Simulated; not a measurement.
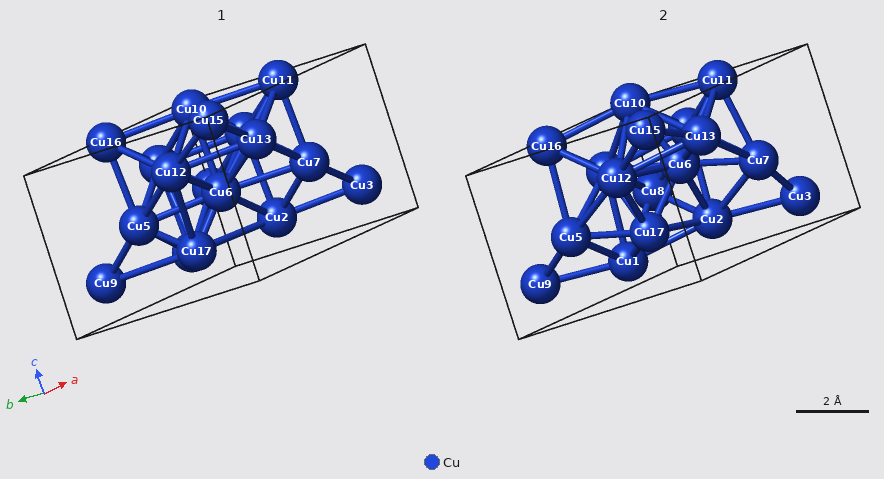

Two geometries of a defect cell of composition Cu, drawn at one scale. One is the start of a relaxation, the other its converged end. Style: ball-and-stick. Shown: the cell of the calculation (origin shifted), from a free direction.

Method: DFT PBE, scalar-relativistic, plane waves, PAW. Settings: plane-wave cutoff 420 eV; k-point mesh 5 × 5 × 5; occupations gaussian; smearing width 0.1 eV; no spin polarisation; atoms relaxed in a fixed cell; force threshold 0.025 eV/Å; at most 45 steps.

**Which one is relaxed?**

Structure 2 is the relaxed one. Case: Cu interstitial, charge +0, atoms relaxed at the host's cell. The atom that moves furthest is a Cu atom (0.92 Å along [3 −1 3]). The cell doesn't change. Among the contacts that change: Cu–Cu 2.490 → 3.676 Å, Cu–Cu 2.559 → 3.677 Å, Cu–Cu 2.637 → 3.675 Å, Cu–Cu 3.520 → 2.571 Å. Near contacts open: Cu–Cu (1.97 → 2.60 Å), Cu–Cu (2.49 → 3.68 Å), Cu–Cu (2.56 → 3.68 Å), Cu–Cu (2.64 → 3.67 Å). The energy falls by 9.366 eV per cell of the calculation in 6 geometry steps. The largest force component goes from 16 to 0.014 eV/Å.

Limits of the set-up: the periodic images lie only 6.3 Å apart, so the values are limited by the cell's size.

Timing: the PBE relaxation behind this (17 atoms in its input) needed 15 min of wall time on 4 threads of Intel Xeon at 2.7 GHz, with a peak memory of 2.4 GiB. The command was `dft run input.yaml --threads 4 --pin off --max-ram 8192MiB --backend cpu --events-out ev --progress --plain --runs-dir out`. The machine was shared, and the program was a development build.
